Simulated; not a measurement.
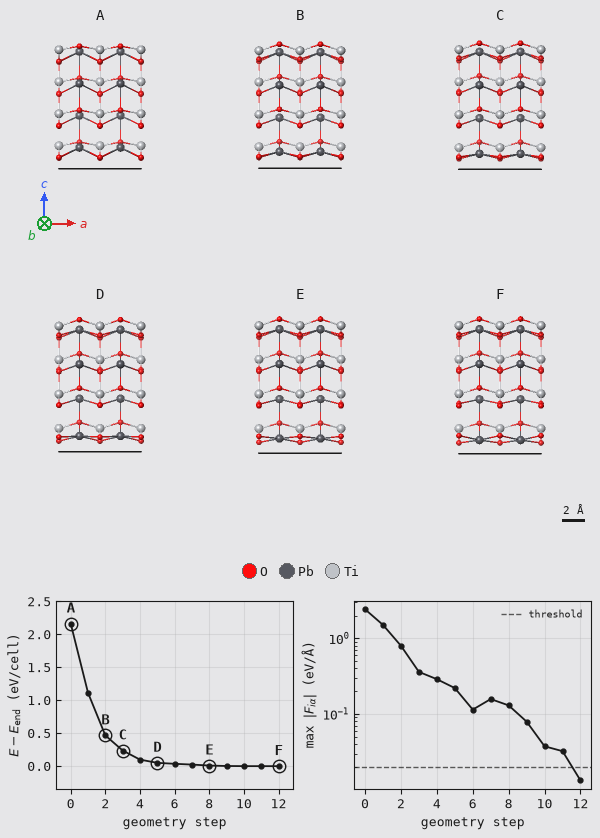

Frames of a relaxation of a slab of composition TiPbO₃ (cut from the P4mm phase), marked on the history of the run. Style: ball-and-stick. Shown: the 2 × 1 repeat of the cell, outlined in the plane, without the vacuum (origin shifted), along the b axis.

The slab is the (1 0 1) face of TiPbO3.

Computed with DFT PBE, scalar-relativistic, plane waves, PAW. Set-up: plane-wave cutoff 420 eV; k-point mesh 7 × 5 × 1; occupations gaussian; smearing width 0.05 eV; no spin polarisation; dipole correction; atoms relaxed in a fixed cell; force threshold 0.02 eV/Å; at most 60 steps.

Question: What happens along the run?

Answer: The energy falls by 2.165 eV per cell of the calculation in 12 geometry steps. Largest force component: 2.4 eV/Å at the start, 0.013 eV/Å at the end. The largest move relative to the structure's centre is that of a Pb atom, 1.40 Å at 26° to the normal (−c side). Largest moves by element: Pb 1.40 Å, O 0.92 Å, Ti 0.51 Å. The lattice vectors keep their values. Near-neighbour distances that change, for instance: O–Pb 2.484 → 2.984 Å, O–Pb 2.484 → 2.795 Å, O–Pb 2.870 → 2.585 Å, O–Pb 2.484 → 2.760 Å. Among the angles between lasting bonds that change: Pb–O–Pb 101.2° → 119.0°, Ti–O–Ti 149.1° → 135.0°, O–Ti–O 149.1° → 135.0°. The run took 13 min on 4 threads of Intel(R) Xeon(R) Processor @ 2.50GHz (Skylake/Cascade Lake), on a shared host, peak memory 1.9 GiB. From step 0 to 2: a Pb atom moves most (0.39 Å), energy −1.699 eV per cell of the calculation. From step 2 to 3: a Pb atom moves most (0.19 Å), energy −0.228 eV per cell of the calculation. From step 3 to 5: an O atom moves most (0.38 Å), energy −0.187 eV per cell of the calculation. From step 5 to 8: a Pb atom moves most (0.40 Å), energy −41.2 meV per cell of the calculation. From step 8 to 12: a Pb atom moves most (0.20 Å), energy −9.1 meV per cell of the calculation.
